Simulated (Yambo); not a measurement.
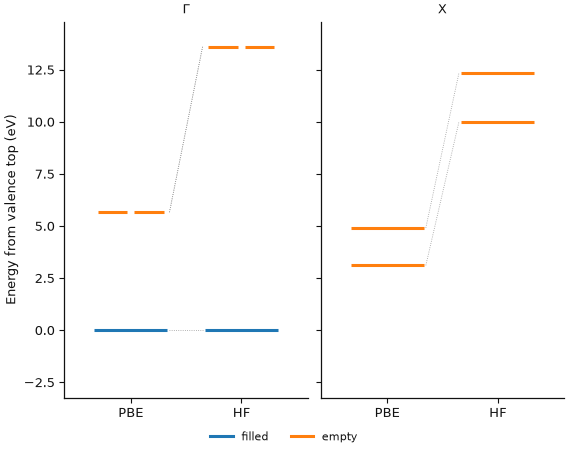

Levels at Γ and X in PBE and in HF, each set counted from its own valence top. Only the states that were corrected are drawn, so degenerate partners can be missing.

System: zincblende BeS, space group F-43m (No. 216), 2 atoms in the primitive cell; cubic a = 4.850 Å. Starting point: PBE, PseudoDojo 0.4.1 SR PBE standard, no spin polarisation, no spin-orbit coupling, 8×8×8 k mesh, 1197 eV cutoff, fixed occupations (Yambo 5.3.0). Many-body step: HF with cutoff of exchange and Vxc 88 Ry.

What does HF do to the gap?

Over the k points that were corrected, the smallest gap goes from 3.11 eV in PBE (Γ to X) to 10.01 eV in HF (Γ to X), a change of +6.90 eV (+221 %).

Is the correction a rigid shift of the empty levels?

Counted from the valence top, the lowest empty level moves by +7.95 eV at Γ and +6.90 eV at X: a spread of 1.05 eV on a mean of 7.42 eV, so one scissor shift doesn't describe this level. Only two empty levels a point were corrected, so a higher one could drop under them. The top filled level also moves against the valence top, by −0.99 eV at X.

| k point | PBE direct gap (eV) | HF direct gap (eV) |
| --- | --- | --- |
| Γ | 5.66 | 13.61 |
| X | 5.75 | 13.64 |

Hartree-Fock has no screening and overstates gaps by far.

Run time: the Yambo run behind this (2 atoms in its input) took 3.3 s (wall time) on one thread of Arm Neoverse V2. The host was shared with other jobs. The ground-state run before it isn't counted.
